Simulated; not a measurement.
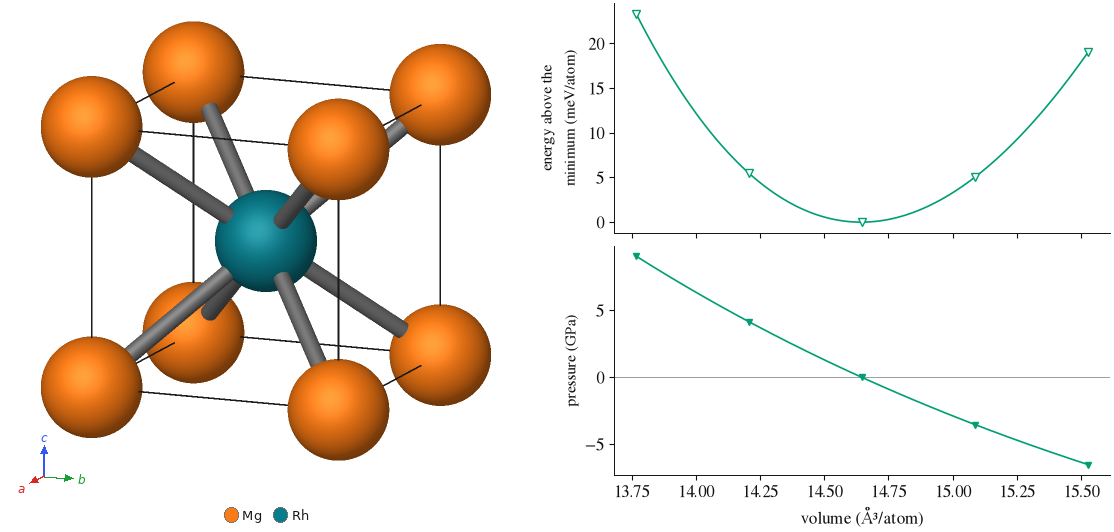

Calculation: third-order Birch-Murnaghan fit to density functional energies at scaled volumes of the given relaxed cell, shape and atoms relaxed at each volume (as far as symmetry leaves them free); energies count from the fitted minimum; plane waves with PAW datasets, Γ-centred k mesh. Level: PBEsol, no spin polarisation.

```
       setting     value
   wave cutoff    420 eV
        k mesh  14×14×14
   occupations  Gaussian
smearing width    0.1 eV
```

Cell as given: a = 3.083 Å, b = 3.083 Å, c = 3.083 Å, α = 90.00°, β = 90.00°, γ = 90.00°; 2 atoms.

Energy above the minimum and pressure against volume for MgRh, space group Pm-3m (No. 221). The conventional cell is drawn beside the plot.

A third-order Birch–Murnaghan fit gives V0 = 14.64 Å³/atom, B0 = 127 GPa and B′ = 4.5. The energy above the minimum is 23.3 meV/atom at volume 13.768 Å³/atom and 19.0 meV/atom at 15.526 Å³/atom; the lowest computed point is at volume 14.647 Å³/atom (0.0 meV/atom). The pressure falls from 9.05 GPa at volume 13.768 Å³/atom to −6.52 GPa at 15.526 Å³/atom, and changes sign near 14.65 Å³/atom. The solid is metallic at every point.

Wall-clock times with 2 atoms in the input, where recorded: PBEsol single point (4 runs), 3.2 to 4.2 s each; PBEsol cell relaxation, 16 s. They ran on one thread of Arm Neoverse V1. The times give a sense of scale, and aren't a controlled comparison. The hosts were shared, so the times are rough. The program was a development build.
